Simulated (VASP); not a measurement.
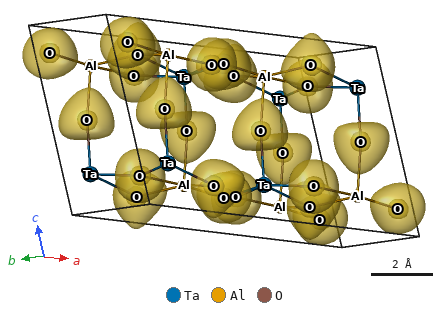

TaAlO$_{4}$. Isosurface of the ELF at 0.7 (yellow), seen at an oblique angle. Only the valence region is drawn (cores and ρ < 0.01 e/Å³ removed). Sticks mark near contacts.

Space group C2/m.

Method: VASP, Kohn-Sham DFT of a periodic cell, PBE with D3(BJ), VASP PAW PBE potentials, recommended.

Core electrons are frozen (PAW), and the valence fields are smoothed inside the atomic spheres.

```cif
data_structure
_symmetry_space_group_name_H-M 'P 1'
_symmetry_Int_Tables_number 1
_cell_length_a 12.1930
_cell_length_b 3.7908
_cell_length_c 6.4855
_cell_angle_alpha 90.000
_cell_angle_beta 107.709
_cell_angle_gamma 90.000
_cell_volume 285.57
loop_
_atom_site_label
_atom_site_type_symbol
_atom_site_fract_x
_atom_site_fract_y
_atom_site_fract_z
_atom_site_occupancy
Ta1 Ta 0.10546 0.00000 0.23353 1
Ta2 Ta 0.60546 0.50000 0.23353 1
Ta3 Ta 0.39454 0.50000 0.76647 1
Ta4 Ta 0.89454 0.00000 0.76647 1
Al1 Al 0.20077 0.00000 0.82069 1
Al2 Al 0.70077 0.50000 0.82069 1
Al3 Al 0.29923 0.50000 0.17931 1
Al4 Al 0.79923 0.00000 0.17931 1
O1 O 0.14053 0.00000 0.52603 1
O2 O 0.64053 0.50000 0.52603 1
O3 O 0.35947 0.50000 0.47397 1
O4 O 0.85947 0.00000 0.47397 1
O5 O 0.26263 0.00000 0.14270 1
O6 O 0.76263 0.50000 0.14270 1
O7 O 0.23737 0.50000 0.85730 1
O8 O 0.73737 0.00000 0.85730 1
O9 O 0.05752 0.00000 0.86444 1
O10 O 0.55752 0.50000 0.86444 1
O11 O 0.44248 0.50000 0.13556 1
O12 O 0.94248 0.00000 0.13556 1
O13 O 0.14146 0.50000 0.20313 1
O14 O 0.64146 0.00000 0.20313 1
O15 O 0.35854 0.00000 0.79687 1
O16 O 0.85854 0.50000 0.79687 1
```

Q: Where are the electrons localised?

A: The surface consists of 16 regions on O in which the atom's valence shell and bonds are merged, counted in one cell of 24 atoms. Regions shared between cells count once. Along the contacts the grid gives the following. Ta–O (1.81 Å): the ELF peaks at about 0.80 in the valence shell of O, 0.5 Å from its nucleus, and is about 0.40 at the midpoint. Al–O (1.83 Å): the ELF peaks at about 0.90 in the valence shell of O, 0.7 Å from its nucleus, and is about 0.85 at the midpoint.

Q: Does the calculation give a band gap?

A: It is gapped, with a Kohn–Sham gap of 4.2 eV at the computed k-points, an upper bound to the gap of this method.

Cost: the PBE+D3(BJ) single point behind this (12 atoms in its input) took 9.6 min on one MPI rank of Intel Xeon Platinum 8259CL (Skylake/Cascade Lake). The command was `mpirun -np 1 vasp_std > vasp.out`. The host was shared with other jobs.
